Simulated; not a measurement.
# MoSe2: how the settings move a relaxation

How sensitive is a relaxation of MoSe2 to its settings? A reference run comes first, then one run with altered input.

The COD entry's cell or inner coordinates are ideal or old and differ from later refinements, so a difference from it is no clean test against experiment.

Method: reference: DFT, r2SCAN, PAW with the program's default frozen-core files, scalar-relativistic; relaxation of cell and atoms.

**1. The system as given**

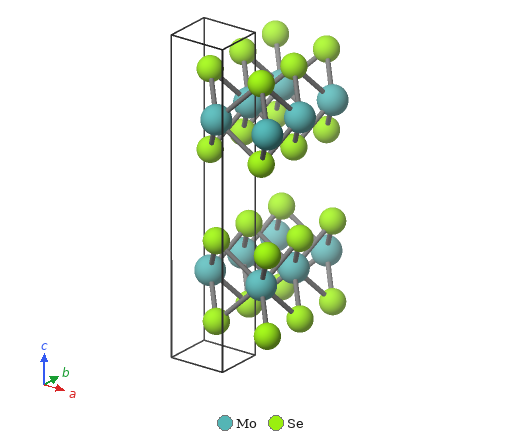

Start, viewed slightly off an axis; molybdenum teal, selenium green. 2×3×1 cells are drawn.

As a file:

```xyz
6
Lattice="3.2880 0.0000 0.0000 -1.6440 2.8475 0.0000 0.0000 0.0000 12.9000" Properties=species:S:1:pos:R:3 pbc="T T T"
Mo    0.0000    1.8983    3.2250
Mo    1.6440    0.9492    9.6750
Se    0.0000    1.8983    8.0625
Se    1.6440    0.9492    1.6125
Se    0.0000    1.8983   11.2875
Se    1.6440    0.9492    4.8375
```

**2. Reference**

Contents of input.yaml:

```yaml
crystal:
  lattice:
    - [3.28799999998, 0.0, 0.0]
    - [-1.64399999999, 2.84749152763, 0.0]
    - [0.0, 0.0, 12.9]
  atoms:
    - { symbol: Mo, position: [0.333333333333, 0.666666666667, 0.25] }
    - { symbol: Mo, position: [0.666666666667, 0.333333333333, 0.75] }
    - { symbol: Se, position: [0.333333333333, 0.666666666667, 0.625] }
    - { symbol: Se, position: [0.666666666667, 0.333333333333, 0.125] }
    - { symbol: Se, position: [0.333333333333, 0.666666666667, 0.875] }
    - { symbol: Se, position: [0.666666666667, 0.333333333333, 0.375] }
kpoints:
  mp_grid: { grid: [10, 10, 4] }
scf:
  occupations: { method: fermi_dirac, width: 0.08 }
hamiltonian:
  xc: r2scan
  pseudopotentials: { kind: paw }
relax:
  f_tol: 0.002
  max_steps: 80
  cell: {}
output:
  forces: true
  stress: true
  write_density: true
  write_potential: true
  elf: true
  volumetric_format: npy
```

Started as:

```sh
$ dft run input.yaml --threads 2 --pin off --max-ram 6144MiB --backend cpu --events-out ev --progress --plain --runs-dir out
```

Excerpt of the output:

```text
[...]
Basis set: ecut = 500 eV, 3017 PW (Γ), exchange–correlation on 96×96×384 points (64 copies of the dense FFT grid, shifted against one another)
[...]
k-points: 42 of 400
[...]
SCF iter   1: F=—  HF=-31852.012796 eV  |F-HF|=—  |Δ(HF+E_count)|=         —  Δρ=1.21e-2  dr2=3.68e-1  dr2_τ=6.61e-2  ethr=1.77e-3  ⟨swp⟩=6.2  Hψ=8314  notcnv=0
preconditioner: auto → Resta (q_TF=auto, 2.607 Å⁻¹)  ε∞=5.7  [insulator: Δε(μ)=0.999 eV  Ē_g=9.353 eV  σ=0.080 eV  W_gap=0.99  n_scr=40 (ndim 8)  ℏωp=20.3 eV  f_vac=0.061  D(μ)=0.00/eV (n_scr^D=0)  ε∞_Penn≈5.7]
SCF iter   2: F=—  HF=-31852.050664 eV  |F-HF|=—  |Δ(HF+E_count)|=   3.79e-2  Δρ=5.19e-3  dr2=3.23e-2  dr2_τ=1.80e-2  ethr=4.00e-4  ⟨swp⟩=2.5  Hψ=3777  notcnv=0  defer=47
[...]
relax step   1: F+E_penalty+E_count = -31852.05662592 eV  Δ(F+E_penalty+E_count) = +0.000e0 eV  max|allowed force component| = 8.851e-1 eV/Å  Δτ_max = 0.0000 Å  P = +6.725 GPa  Ω = 120.777 Å³  (8 SCF iters, dr2 threshold 1.00e-7 eV, accepted)
[...]
Basis set: ecut = 500 eV, 3289 PW (Γ), exchange–correlation on 96×96×384 points (64 copies of the dense FFT grid, shifted against one another)
[...]
relax step   2: F+E_penalty+E_count = -31852.14605173 eV  Δ(F+E_penalty+E_count) = -8.943e-2 eV  max|allowed force component| = 6.010e-1 eV/Å  Δτ_max = 0.0071 Å  P = -3.469 GPa  Ω = 130.801 Å³  energy of the carried Pulay correction = -1.609e-3 eV  (8 SCF iter
[...]
Basis set: ecut = 500 eV, 3325 PW (Γ), exchange–correlation on 96×96×384 points (64 copies of the dense FFT grid, shifted against one another)
[...]
relax step   3: F+E_penalty+E_count = -31852.19004298 eV  Δ(F+E_penalty+E_count) = -4.399e-2 eV  max|allowed force component| = 1.144e-1 eV/Å  Δτ_max = 0.0549 Å  P = -0.384 GPa  Ω = 131.923 Å³  energy of the carried Pulay correction = -1.781e-3 eV  (7 SCF iter
[...]
Basis set: ecut = 500 eV, 3277 PW (Γ), exchange–correlation on 96×96×384 points (64 copies of the dense FFT grid, shifted against one another)
[...]
relax step   4: F+E_penalty+E_count = -31852.19763694 eV  Δ(F+E_penalty+E_count) = -7.594e-3 eV  max|allowed force component| = 3.241e-2 eV/Å  Δτ_max = 0.0159 Å  P = -0.049 GPa  Ω = 130.151 Å³  energy of the carried Pulay correction = -1.508e-3 eV  (7 SCF iter
[...]
relax step   5: F+E_penalty+E_count = -31852.19821327 eV  Δ(F+E_penalty+E_count) = -5.763e-4 eV  max|allowed force component| = 2.956e-3 eV/Å  Δτ_max = 0.0026 Å  P = -0.020 GPa  Ω = 130.279 Å³  energy of the carried Pulay correction = -1.528e-3 eV  (5 SCF iter
[...]
relax step   6: F+E_penalty+E_count = -31852.19823443 eV  Δ(F+E_penalty+E_count) = -2.116e-5 eV  max|allowed force component| = 3.094e-4 eV/Å  Δτ_max = 0.0006 Å  P = +0.000 GPa  Ω = 130.202 Å³  energy of the carried Pulay correction = -1.516e-3 eV  (7 SCF iter
[...]
SCF iter   8: F=-31852.199955 eV  HF=-31852.199955 eV  |F-HF|=1.46e-11  |Δ(HF+E_count)|=  1.24e-10  Δρ=5.90e-8  dr2=1.42e-11  dr2_τ=3.94e-13  ethr=1.00e-12  ⟨swp⟩=6.0  Hψ=9587  notcnv=0
[...]
relax step   7: F+E_penalty+E_count = -31852.19995465 eV  Δ(F+E_penalty+E_count) = -1.720e-3 eV  max|allowed force component| = 1.492e-4 eV/Å  Δτ_max = 0.0000 Å  P = +0.005 GPa  Ω = 130.202 Å³  stress off target by 1.02e-2 GPa  SCF on the basis re-selected at 
[...]
SCF converged after 8 iterations
Free energy (F): -31852.199955 eV
[...]
E sigma→0 (E₀):  -31852.199930 eV
[...]
Fermi energy:    11.452347 eV
[...]
  P = ⅓ Tr σ = 0.0047 GPa (0.047 kbar)
[...]
--- Relaxed structure (6 steps of the walk, 6 accepted, 1 SCFs on fresh bases) ---
[...]
```

It took 59 s on 2 threads of Intel Xeon 6975P-C (Granite Rapids), shared host; peak memory 0.9 GiB.

**3. Changed: mp_grid.grid [8, 8, 2], occupations.method fixed, chi_scale 0.1, hubbard.sites [{species: Mo, l: d, u_eff: 2.0}], hubbard.double_counting amf**

input.yaml, as its differences from that of step 2:

```diff
@@ -13,5 +13,6 @@
 kpoints:
-  mp_grid: { grid: [10, 10, 4] }
+  mp_grid: { grid: [8, 8, 2] }
 scf:
-  occupations: { method: fermi_dirac, width: 0.08 }
+  occupations: { method: fixed }
+  initial_density: { chi_scale: 0.1 }
 hamiltonian:
@@ -19,2 +20,3 @@
   pseudopotentials: { kind: paw }
+  hubbard: { sites: [{ species: Mo, l: d, u_eff: 2.0 }], double_counting: amf }
 relax:
@@ -26,5 +28 @@
   stress: true
-  write_density: true
-  write_potential: true
-  elf: true
-  volumetric_format: npy
```

Started as:

```sh
$ dft run input.yaml --threads 2 --pin off --max-ram 6144MiB --backend cpu --events-out ev --progress --plain --runs-dir out
```

Standard output:

```text
Mo: projections on atomic orbitals take those of the free atom [Ar 3d10] 4s2 4p6 4d5 5s1, of charge +0.00 (hamiltonian.pseudopotentials.projection_atoms); the dataset's partial waves leave at most 6.0e-6 of an orbital's norm unspanned inside its sphere
Se: projections on atomic orbitals take those of the free atom [Ar] 3d10 4s2 4p4, of charge +0.00 (hamiltonian.pseudopotentials.projection_atoms); the dataset's partial waves leave at most 2.3e-6 of an orbital's norm unspanned inside its sphere
Engine: dft
Pseudopotentials: kind: paw
Pseudopotential: Mo, paw, valence charge 14, recommended cutoff 500 eV (meta_gga), Mo.paw
Pseudopotential: Se, paw, valence charge 16, recommended cutoff 500 eV (meta_gga), Se.paw
Functional definition: r2SCAN
  parameter k0 = 0.174
  parameter k1 = 0.065
  parameter a1 = 4.9479
  exchange = r2scan_x(k0 = k0, k1 = k1, a1 = a1)
  correlation = r2scan_c
Crystal: 6 atoms, lattice volume = 120.777 Å³
Basis set: ecut = 500 eV, 3017 PW (Γ), exchange–correlation on 96×96×384 points (64 copies of the dense FFT grid, shifted against one another)
Bands: 56, of which v1, the nominal top of the filled ones, is band 46 counted from 1 (45 counted from 0)
Symmetry: 24 space group operations
Space group: P63/mmc (ITA 194), of the structure as read, at distance tolerance 4.9e-5 Å
k-points: 20 of 128
Non-local potential: Mo, projectors of the file, l = 0: 3, l = 1: 2, l = 2: 2, l = 3: 1
Non-local potential: Se, projectors of the file, l = 0: 2, l = 1: 2, l = 2: 3, l = 3: 1
PAW form: soft (Blöchl's): semilocal exchange-correlation on the pseudo side does not see the compensation charge
PAW frozen core: Mo, regenerated for the run's functional (the file was generated under x = pbe(κ = 0.804, μ = 0.2195149727645171), c = pbe(β = 0.06672455060314922))
PAW frozen core: Se, regenerated for the run's functional (the file was generated under x = pbe(κ = 0.804, μ = 0.2195149727645171), c = pbe(β = 0.06672455060314922))
PAW one-centre angular grid: Mo, 590 points (default); XC on 160 Gauss nodes
PAW one-centre angular grid: Se, 590 points (default); XC on 160 Gauss nodes
Initial density: superposition of atomic densities (chi_scale 0.1, normalization cell, long waves kept (reshape's long-wave potential 0.08 eV rms))
Initial wavefunctions: pseudopotential atomic-orbital guess
Functional: x = r2scan, c = r2scan; τ floored in thin density (d = 2e-4 eV/Å³)
SCF iter   1: F=—  HF=-31852.760998 eV  |F-HF|=—  |Δ(HF+E_count)|=         —  Δρ=4.21e-2  dr2=3.78e0  dr2_τ=6.79e-2  ethr=3.10e-3  ⟨swp⟩=5.0  Hψ=3422  notcnv=0  defer=129
preconditioner: auto → Resta (q_TF=auto, 2.607 Å⁻¹)  ε∞=5.6  [insulator: Δε(μ)=0.747 eV  Ē_g=9.413 eV  n_scr=40 (ndim 8)  ℏωp=20.3 eV  f_vac=0.027  ε∞_Penn≈5.6]
SCF iter   2: F=—  HF=-31852.246630 eV  |F-HF|=—  |Δ(HF+E_count)|=   5.14e-1  Δρ=2.46e-2  dr2=1.29e0  dr2_τ=2.59e-2  ethr=3.10e-3  ⟨swp⟩=2.0  Hψ=1585  notcnv=0  defer=99
SCF iter   3: F=—  HF=-31852.092488 eV  |F-HF|=—  |Δ(HF+E_count)|=   1.54e-1  Δρ=6.86e-3  dr2=8.68e-2  dr2_τ=1.05e-2  ethr=1.40e-3  ⟨swp⟩=2.1  Hψ=1503  notcnv=0  defer=86
SCF iter   4: F=—  HF=-31852.082694 eV  |F-HF|=—  |Δ(HF+E_count)|=   9.79e-3  Δρ=3.19e-3  dr2=2.64e-2  dr2_τ=1.85e-3  ethr=9.44e-5  ⟨swp⟩=2.0  Hψ=2145  notcnv=0  defer=155
SCF iter   5: F=—  HF=-31852.082341 eV  |F-HF|=—  |Δ(HF+E_count)|=   3.54e-4  Δρ=1.03e-3  dr2=1.96e-3  dr2_τ=5.33e-5  ethr=2.87e-5  ⟨swp⟩=2.0  Hψ=1258  notcnv=0  defer=158
SCF iter   6: F=—  HF=-31852.082581 eV  |F-HF|=—  |Δ(HF+E_count)|=   2.40e-4  Δρ=3.69e-4  dr2=2.70e-4  dr2_τ=1.02e-5  ethr=2.13e-6  ⟨swp⟩=2.0  Hψ=1998  notcnv=0  defer=158
SCF iter   7: F=—  HF=-31852.082611 eV  |F-HF|=—  |Δ(HF+E_count)|=   2.98e-5  Δρ=1.44e-4  dr2=2.94e-5  dr2_τ=1.19e-6  ethr=2.94e-7  ⟨swp⟩=3.0  Hψ=1836  notcnv=0  defer=48
SCF iter   8: F=—  HF=-31852.082617 eV  |F-HF|=—  |Δ(HF+E_count)|=   6.08e-6  Δρ=3.12e-5  dr2=1.07e-6  dr2_τ=2.74e-8  ethr=3.20e-8  ⟨swp⟩=2.0  Hψ=1446  notcnv=0  defer=44
SCF iter   9: F=-31852.082618 eV  HF=-31852.082618 eV  |F-HF|=4.18e-8  |Δ(HF+E_count)|=   1.09e-6  Δρ=6.92e-6  dr2=5.85e-8  dr2_τ=2.71e-9  ethr=1.09e-10  ⟨swp⟩=3.0  Hψ=4468  notcnv=0
SCF 1 converged in 9 iterations: F = -31852.082618 eV  dr2 = 5.85e-8
relax step   1: F+E_penalty+E_count = -31852.08261788 eV  Δ(F+E_penalty+E_count) = +0.000e0 eV  max|allowed force component| = 8.893e-1 eV/Å  Δτ_max = 0.0000 Å  P = +6.800 GPa  Ω = 120.777 Å³  (9 SCF iters, dr2 threshold 1.00e-7 eV, accepted)
[... 15 lines left out ...]
relax step   2: F+E_penalty+E_count = -31852.17349900 eV  Δ(F+E_penalty+E_count) = -9.088e-2 eV  max|allowed force component| = 5.926e-1 eV/Å  Δτ_max = 0.0086 Å  P = -3.516 GPa  Ω = 131.095 Å³  energy of the carried Pulay correction = -1.652e-3 eV  (8 SCF iters, dr2 threshold 6.00e-7 eV, accepted)
[... 12 lines left out ...]
relax step   3: F+E_penalty+E_count = -31852.21928162 eV  Δ(F+E_penalty+E_count) = -4.578e-2 eV  max|allowed force component| = 1.023e-1 eV/Å  Δτ_max = 0.0514 Å  P = -0.346 GPa  Ω = 131.789 Å³  energy of the carried Pulay correction = -1.759e-3 eV  (7 SCF iters, dr2 threshold 6.00e-7 eV, accepted)
[... 11 lines left out ...]
relax step   4: F+E_penalty+E_count = -31852.22486333 eV  Δ(F+E_penalty+E_count) = -5.582e-3 eV  max|allowed force component| = 4.309e-2 eV/Å  Δτ_max = 0.0075 Å  P = -0.106 GPa  Ω = 130.817 Å³  energy of the carried Pulay correction = -1.610e-3 eV  (6 SCF iters, dr2 threshold 6.00e-7 eV, accepted)
[... 10 lines left out ...]
relax step   5: F+E_penalty+E_count = -31852.22584969 eV  Δ(F+E_penalty+E_count) = -9.864e-4 eV  max|allowed force component| = 5.039e-4 eV/Å  Δτ_max = 0.0038 Å  P = -0.009 GPa  Ω = 130.345 Å³  energy of the carried Pulay correction = -1.537e-3 eV  (6 SCF iters, dr2 threshold 2.47e-7 eV, accepted)
[... 12 lines left out ...]
relax step   6: F+E_penalty+E_count = -31852.22585981 eV  Δ(F+E_penalty+E_count) = -1.012e-5 eV  max|allowed force component| = 3.014e-4 eV/Å  Δτ_max = 0.0005 Å  P = -0.005 GPa  Ω = 130.301 Å³  energy of the carried Pulay correction = -1.530e-3 eV  (8 SCF iters, accepted)
[... 13 lines left out ...]
relax step   7: F+E_penalty+E_count = -31852.22759912 eV  Δ(F+E_penalty+E_count) = -1.739e-3 eV  max|allowed force component| = 4.586e-4 eV/Å  Δτ_max = 0.0000 Å  P = -0.001 GPa  Ω = 130.301 Å³  stress off target by 2.27e-3 GPa  SCF on the basis re-selected at this cell (its energy is not comparable with the rows above)  (8 SCF iters)
basis re-selected at this cell: Δ(F+E_penalty+E_count) = -1.739e-3 eV, ΔP = +0.004 GPa vs the last step (what re-selecting the basis moved, of the pressure what is left beyond the Pulay correction that the steps carried, after the strain that the cell walked since its last selection, with what the two solves' SCF thresholds leave and, on support functions, any second-order correction that the steps lacked; it is no measure of the basis error at this ecutwfc). The dense FFT grid was sized anew with the basis: this SCF ran on 25×25×100 points, the steps before it on 24×24×96, so part of this shift can come from that change (see relax.cell in the input reference). This SCF's stress stands 2.27e-3 GPa from its target on what of the cell is left free (relax.cell.stress_tol is 5.00e-2 GPa) and its largest allowed force component is 4.59e-4 eV/Å (relax.f_tol is 2.00e-3 eV/Å): within both
SCF converged after 8 iterations
Free energy (F): -31852.227599 eV
Harris-Foulkes:  -31852.227599 eV  (|F-HF|=7.28e-12)
Internal energy: -31852.227599 eV  (E = F + TS)
E sigma→0 (E₀):  -31852.227599 eV
Fermi energy:    10.820567 eV
--- Per-component energies (eV) ---
  E_band       = -1821.280510
  E_kinetic    = 1356.416745
  E_local      = -13033.523922  (includes V_loc(G=0)·N_el)
  E_nonlocal   = -2095.069463
  E_hartree    = 6147.683176
  E_xc         = -751.237692
  E_vxc        = -936.582638  (∫ρ·V_xc dr)
  E_hubbard    = -0.033863  (on-site DFT+U / exact-exchange correction)
  E_vhub       = -0.067726  (the Hubbard potential's part of the band-sum identity)
  E_paw        = -14135.007186  (= ΣΔE_a)
  E_vpaw       = 537.630889  (= ΣTr[D̂ρ^β])
  E_aug_tail   = -0.000822  (compensation charges beyond the density's cutoff)
  E_vtau       = 54.549822  (kinetic-family band-sum trace: ∫τ·v_τ [+ j·A + Jᵃ·Aᵃ] dr)
  E_ewald      = -9333.953085
  E_core_change = -7.501488  (= ΣΔE_core)
  E_smearing   = -0.000000  (= −TS)
  E_closure    = -0.000000  (closes the sum)
  Σ components = -31852.227599   (vs F -31852.227599, Δ=0.00e0)
DFT+U double counting: amf (around mean field; hamiltonian.hubbard.double_counting)
--- Forces (eV/Å), atoms counted from 1 ---
  atom   1  Mo    -0.00000000     0.00000000    -0.00000000
  atom   2  Mo     0.00000000     0.00000000     0.00000000
  atom   3  Se     0.00000000    -0.00000000     0.00045863
  atom   4  Se     0.00000000     0.00000000     0.00045863
  atom   5  Se    -0.00000000    -0.00000000    -0.00045863
  atom   6  Se    -0.00000000     0.00000000    -0.00045863
  max |Σ_I F_I| component: 2.31e-18 eV/Å
--- Stress (GPa, compression-positive) ---
       -0.000102       0.000000       0.000000
       -0.000000      -0.000102      -0.000000
        0.000000      -0.000000      -0.002266
  P = ⅓ Tr σ = -0.0008 GPa (-0.008 kbar)
Occupation matrices written to <dir>
--- Relaxed structure (6 steps of the walk, 6 accepted, 1 SCFs on fresh bases) ---
  F+E_penalty+E_count = -31852.22759912 eV   max|allowed force component| = 4.586e-4 eV/Å   (the final SCF, on the basis selected at the relaxed cell)
  cell:  # Å, volume = 130.3007 Å³
    - [3.3218781040654184, -4.0994691220709496e-33, 6.832448536784916e-34]
    - [-1.6609390520327092, 2.8768308263959397, -1.2291835272750788e-33]
    - [2.6806139332420413e-33, -4.0209208998630616e-33, 13.63480274732866]
  atoms:
    - { symbol: Mo, position: [0.33333333333333337, 0.6666666666666667, 0.25000000000000006] }
    - { symbol: Mo, position: [0.6666666666666667, 0.33333333333333337, 0.7500000000000001] }
    - { symbol: Se, position: [0.33333333333333337, 0.6666666666666667, 0.6287326028490555] }
    - { symbol: Se, position: [0.6666666666666667, 0.33333333333333337, 0.1287326028490555] }
    - { symbol: Se, position: [0.33333333333333337, 0.6666666666666667, 0.8712673971509446] }
    - { symbol: Se, position: [0.6666666666666667, 0.33333333333333337, 0.37126739715094453] }
```

Run time: 39 s. Hardware: 2 threads of Intel Xeon 6975P-C (Granite Rapids), shared host; peak memory 0.92 GiB.

Changing the k-point mesh, smearing, start, Hubbard U and double counting of the Hubbard term moves the energy by -4.6 meV/atom (σ→0 values), and the gap on the mesh goes from 1.22 to 1.32 eV and the final volume goes from 130.20 to 130.30 Å³. The U term adds an energy of its own, so the shift says nothing about which run is better. A gap read on a mesh depends on which points the mesh holds, and a coarse mesh shifts the density too.

**4. Side by side**

```csv
run,ending,energy change,pressure (GPa),gap (eV),force (eV/Å),cycles,time
reference,converged,0,0.0,1.22,0.00,50,59 s
"1: mp_grid.grid [8, 8, 2], occupations.method fixed, chi_scale 0.1, hubbard.sites [{species: Mo, l: d, u_eff: 2.0}], hubbard.double_counting amf",converged,-4.6 meV/atom (σ→0) (Hubbard term changed: no physical gain or loss),0.0,1.32,0.00,52,39 s
```

Times don't compare one to one where runs were asked for different outputs or read a saved state (see the inputs); cycles may leave out searches for a lower state.

Changing the k-point mesh, smearing, start, Hubbard U and double counting of the Hubbard term moves the energy by -4.6 meV/atom (σ→0 values), and the gap on the mesh goes from 1.22 to 1.32 eV and the final volume goes from 130.20 to 130.30 Å³. The U term adds an energy of its own, so the shift says nothing about which run is better. A gap read on a mesh depends on which points the mesh holds, and a coarse mesh shifts the density too. A changed U is a change of model: its shifts are not errors of convergence.

The cell is layered and no dispersion term is used, so the spacing and stiffness across the layers are uncertain.
